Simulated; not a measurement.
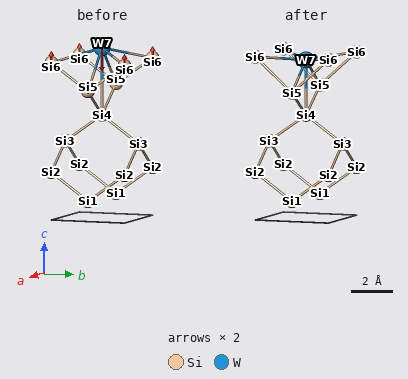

The structure of a slab of composition Si6W (cut from the Fd-3m phase) before (left) and after (right) a constrained relaxation, at one scale. The red arrows give the displacements, 2 times their true length.

A ball-and-stick model of the cell of the calculation, outlined in the plane, without the vacuum, seen slightly off an axis.

Case: W put at a hollow Si-Si site. The slab is the (1 0 0) face of Si with W on it. 3 atoms are held fixed.

All numbers below come from DFT PBEsol, scalar-relativistic, plane waves, PAW. Set-up: plane-wave cutoff 420 eV; k-point mesh 8 × 8 × 1; occupations gaussian; smearing width 0.05 eV; collinear spin; dipole correction; atoms relaxed in a fixed cell; force threshold 0.03 eV/Å; at most 70 steps.

Question: What changed between the two?

Answer: The atom that moves furthest is W7 (0.60 Å along the normal (−c)). By element the largest moves are W 0.60 Å, Si 0.30 Å. The lattice vectors keep their values. Near-neighbour distances that change, for instance: Si4–W7 3.312 → 2.722 Å, Si5–W7 2.738 → 2.394 Å, Si5–Si6 2.337 → 2.569 Å, Si6–W7 2.786 → 2.731 Å. Bond angles that change, for instance: W7–Si5–W7 89.1° → 106.7°, Si5–Si6–W7 133.9° → 117.3°, W7–Si6–W7 154.3° → 168.4°. Over 6 geometry steps the energy falls by 1.185 eV per cell of the calculation. Largest force component left free by the constraints: 2 eV/Å at the start, 0.0018 eV/Å at the end. The program noted that the starting moments weren't kept.

Limits of the set-up: the periodic images lie only 3.8 Å apart, so the values are limited by the cell's size.

Time and hardware: the PBEsol relaxation behind this (7 atoms in its input) took 12 min on one thread of Arm Neoverse V2, with a peak memory of 0.8 GiB. Launch command: `dft run input.yaml --threads 1 --pin off --max-ram 2560MiB --backend cpu --events-out ev --progress --plain --runs-dir out`. The host was shared with other jobs. The program was a development build.
